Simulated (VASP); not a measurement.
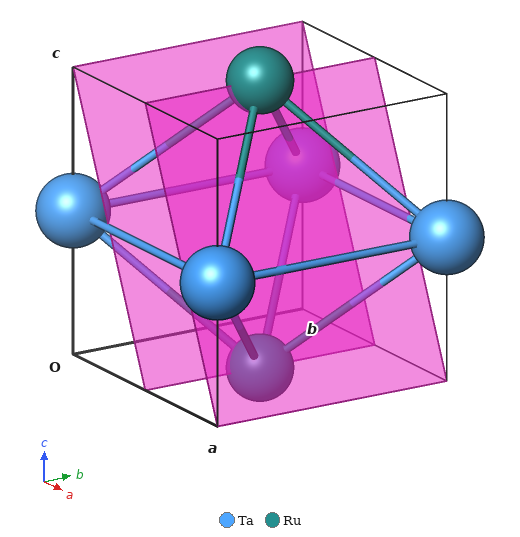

For TaRu, the geometry relaxed with VASP Kohn-Sham DFT of a periodic cell, BLYP with D4, VASP PAW PBE potentials, minimal, release 54 in VASP 6.6.1: every member of one family of equally spaced planes, hx + ky + lz = a whole number, that cuts the unit cell is shaded (one member passes through the origin O, touching the cell only at an edge or corner). All values are computed from the atomic coordinates in the standard setting (tolerance 0.002 Å).

a = 3.063 Å, b = 3.063 Å, c = 3.423 Å, α = 90.00°, β = 90.00°, γ = 90.00°.

Question: Which (hkl) family is drawn?

Answer: (2 0 1); the opposite sign names the same planes. The member next to the origin meets the axes a at 1/2, b never, c at 1.

Question: What is the spacing?

Answer: d = 1.398 Å.

Question: Which atoms of the cell lie in these planes (within 0.03 Å)?

Answer: The Ru atom.

Question: The space group is P4/mmm, No. 123. How many reflections hkl are equivalent to this one (itself included), and does it occur?

Answer: 8 reflections are equivalent in the Laue class 4/mmm. The space group allows the reflection.

Cost: the BLYP+D4 cell relaxation behind this (2 atoms in its input) took 1.9 min of wall time on one MPI rank of Intel Xeon Platinum 8488C (Sapphire Rapids). Command: `mpirun -np 1 vasp_std > vasp.out`. The host was shared, so the time is rough.
